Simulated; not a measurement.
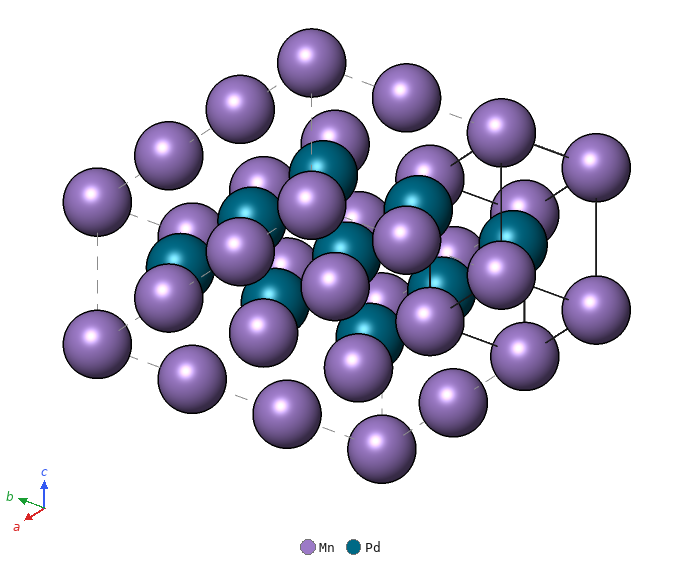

The figure gives a spheres-only picture of the atoms, viewed from a general direction. A block of 3×3×1 cells is shown, with one conventional unit cell in solid outline. Cell: a = 2.618 Å, b = 2.618 Å, c = 3.595 Å, α = 90.00°, β = 90.00°, γ = 90.00°.

State composition, symmetry and coordination.

- Its composition is MnPd.
- It belongs to space group P4/mmm (No. 123) and has a primitive tetragonal lattice.
- The prototype is CuAu (L1₀) type.
- Atoms per cell: 2 (1 Mn, 1 Pd).
- The coordination shell of Mn holds eight Pd and four Mn in a cuboctahedral arrangement (about 2.6 Å to Pd, 2.6 Å to Mn). About every Pd there are eight Mn and four Pd in a cuboctahedral arrangement (about 2.6 Å to Mn, 2.6 Å to Pd).

It goes back to a structure listed in the Materials Project, with elements exchanged, so it need not be a known form of the compound. The cell was then strained or its atoms displaced on purpose. It was set up as input for a calculation with the program.

The PBE single point behind this (2 atoms in its input) was stopped at its time limit after 2.4 min of wall time on one thread (processor not recorded). Launch command: `dft run input.yaml --threads 1 --pin off --max-ram 1331MiB --backend cpu --events-out ev --progress --plain --runs-dir out`. The program was a development build.
